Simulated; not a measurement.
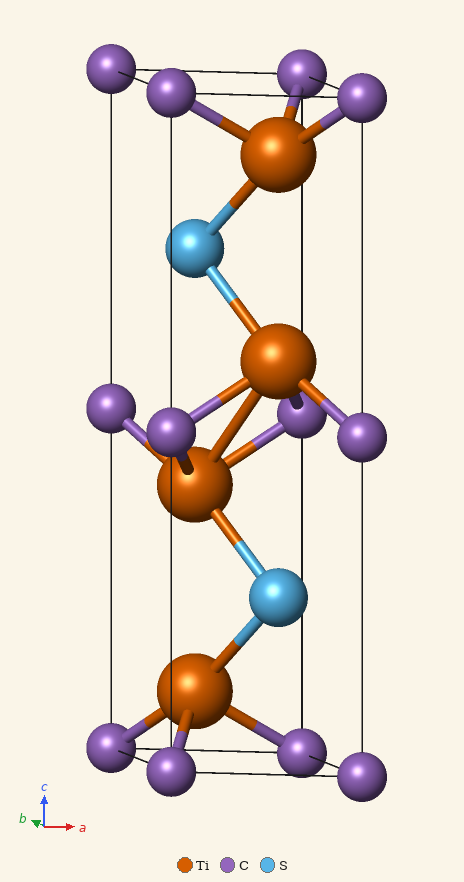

Ball-and-stick representation of a periodic structure, projected slightly off an axis. Lines trace the edges of the conventional unit cell.

**Formula?**

Ti₂CS. The cell holds 4 Ti, 2 C, 2 S, counting shared atoms by their share.

**Identify the Bravais lattice.**

Primitive hexagonal.

**Give the space group.**

P6_3/mmc (No. 194), with Ti on 4f, C on 2a and S on 2d.

Origin of the cell: a structure based on an entry of the Crystallography Open Database. It was relaxed at fixed volume with DFT PBE, scalar-relativistic, plane waves, PAW.

At this level of theory the cell isn't at rest (stretched, at -9 GPa), so its distances can differ from those at equilibrium, the more so the softer the solid.

Cost: the PBE fixed-volume relaxation behind this (8 atoms in its input) took 38 s of wall time on 2 threads of Arm Neoverse V2, with a peak memory of 0.53 GiB. The host was shared with other jobs. The program was a development build.
